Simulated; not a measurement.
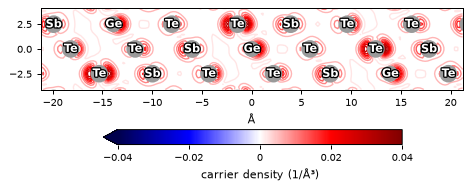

Figure. GeSb₂Te₄. Where the hole sits when 0.2 electron is taken from the 7-atom cell of the calculation (uniform compensating background, atoms fixed); the change of density for each carrier, counted positive where the carrier is: a map on the (110) plane of the conventional cell, with grey discs over the atomic cores. Cores are masked to 0.8 Å (Ge), 0.9 Å (Sb) and 0.9 Å (Te).

Space group R3m. The cell comes from a database of computed structures, not from a measurement.

Computed with DFT PBE, scalar-relativistic, plane waves, PAW.

In a PAW calculation such maps are meaningful between the atoms, not at the nuclei.

> Where does the doped charge go?

Summed over atomic cells sized by the Bader volumes, the hole divides as Te about 65 %, Sb about 25 % and Ge about 10 %; these cells fill 10 % (Ge), 25 % (Sb) and 65 % (Te) of the volume, so no element is strongly preferred.
- Over the whole cell, outside the cores, it is densest 1.0 Å from a tellurium nucleus.
- The counter-flow of charge adds up to under 0.1 e for each carrier.
- These are shares of the net change, screening included; the states that take the carrier can be more concentrated.

Time and hardware: of two timed runs behind this (inputs of 7 atoms), the shorter took 2 min of wall time and the longer 2.6 min, on 2 threads of Intel Xeon Platinum 8488C (Sapphire Rapids). Launch command: `dft run input.yaml --threads 2 --pin off --max-ram 4096MiB --backend cpu --events-out ev --progress --plain --runs-dir out`. The hosts were shared, so the times are rough. The program was a development build.
